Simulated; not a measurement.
# ThBr₄: what the fields show

```
Th Br
1.0
     9.02833    0.00000    0.00000
     0.00000    9.02833    0.00000
     0.00000    0.00000    8.26316
Th Br
4 16
Direct
  0.00000 0.00000 0.00000
  0.50000 0.50000 0.50000
  0.00000 0.50000 0.25000
  0.50000 0.00000 0.75000
  0.00000 0.31369 0.93031
  0.50000 0.81369 0.43031
  0.18631 0.00000 0.68031
  0.68631 0.50000 0.18031
  0.50000 0.18631 0.43031
  0.00000 0.68631 0.93031
  0.31369 0.50000 0.18031
  0.81369 0.00000 0.68031
  0.00000 0.18631 0.31969
  0.50000 0.68631 0.81969
  0.68631 0.00000 0.06969
  0.18631 0.50000 0.56969
  0.00000 0.81369 0.31969
  0.50000 0.31369 0.81969
  0.31369 0.00000 0.06969
  0.81369 0.50000 0.56969
```

Space group I4₁/amd.

Method: DFT, PAW plane waves, PBE.

Core electrons are frozen (PAW), and the valence fields are smoothed inside the atomic spheres.

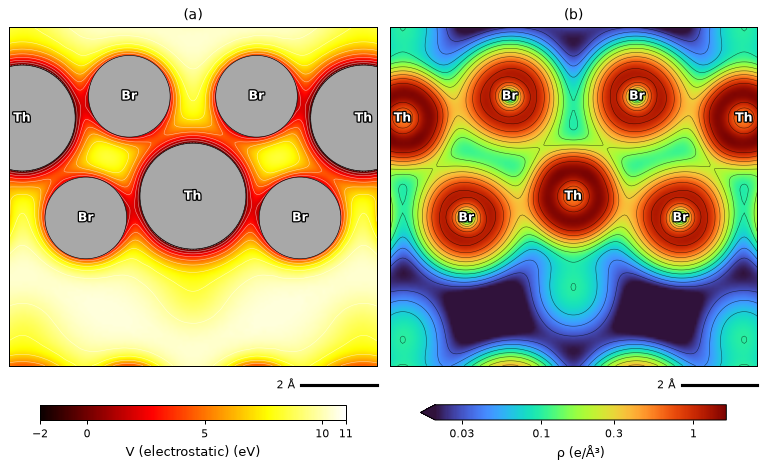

Figure 1. (a) electrostatic potential (local pseudopotential plus Hartree) felt by an electron; (b) valence electron density on the (100) plane of the conventional cell. Grey discs cover the atomic cores in the potential map.

Read the bonding off the picture.

The section cuts through Th and Br sites.
Th–Br (2.89 Å): ρ is about 0.36 e/Å³ halfway.
Th–Br (3.13 Å): the density is about 0.22 e/Å³ at the midpoint.
Between the atoms the lowest density in this plane is 0.005 e/Å³.
Outside the cores the potential energy rises away from the atoms and is highest about 2.5 Å from the nearest atoms; its zero is arbitrary.

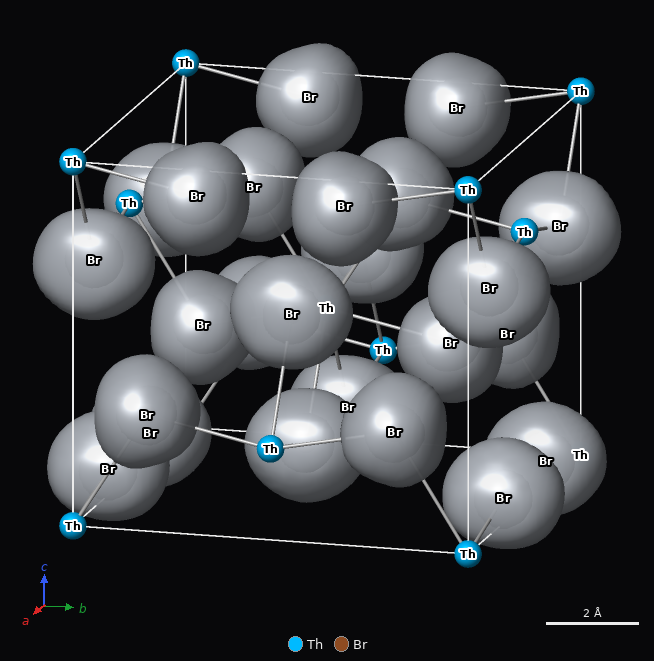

Figure 2. Isosurface of the ELF at 0.75 (grey), seen slightly off an axis. Only the valence region is drawn (cores and ρ < 0.01 e/Å³ removed). Sticks mark near contacts.

What do the ELF domains correspond to?

The ELF exceeds this value in 16 regions wrapped around Br (the valence shell of each), counted in one cell of 20 atoms. Any copies at cell faces, edges or corners count once.


Th–Br (2.89 Å): the ELF is about 0.35 at the midpoint. Th–Br (3.13 Å): the ELF is about 0.25 at the midpoint: no localised pair shows between them.

Does the calculation make it a metal, or give it a gap?

It is gapped, with a Kohn–Sham gap of 3.0 eV at the computed k-points, an upper bound to the gap of this method.

Which way does charge flow, and how much by Bader's partition?

Electrons move from Th towards Br. Bader charges: Th +2.36 and Br −0.59 e.

Timing: the run behind this (10 atoms in its input) took 1.9 min on 2 threads (processor not recorded). The command was `dft run input.yaml --threads 2 --pin off --max-ram 3584MiB --backend cpu --events-out ev --progress --plain --runs-dir out`. The program was a development build.
